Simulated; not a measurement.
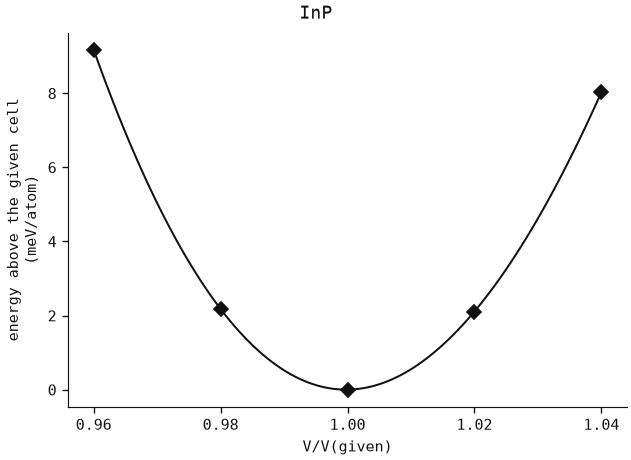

Plotted: energy above the given cell against V/V(given) for InP, space group Fm-3m (No. 225).

Structure:
```
CELL_PARAMETERS angstrom
0.00000 2.72954 2.72954
2.72954 0.00000 2.72954
2.72954 2.72954 0.00000
ATOMIC_POSITIONS crystal
In 0.00000 0.00000 0.00000
P 0.50000 0.50000 0.50000
```

Calculation: plane-wave density functional theory, PAW datasets, Gaussian smearing 0.05 eV: equation of state, the given cell scaled in volume with shape and atoms relaxed at each volume (as far as symmetry leaves them free); third-order Birch-Murnaghan fit. Level: PBEsol, no spin polarisation.

PAW set soft_2; wave cutoff 420 eV; k mesh 10×10×10.

V(given) is 20.34 Å³/atom.

From this curve and the settings, what does the calculation give for the pressure at the same points?

The pressure falls from 3.788 GPa at V/V(given) 0.96 to −3.017 GPa at 1.04, and changes sign near 1.00.

```
V/V(given)  pressure (GPa)
      0.96           3.788
      0.98           1.778
      1.00          -0.011
      1.02          -1.602
      1.04          -3.017
```

Timing: 5 of the runs behind this (PBEsol single point; inputs of 2 atoms) needed 0.95 to 3.3 s of wall time each (median 1 s), on 4 threads (processor not recorded). The program was a development build.
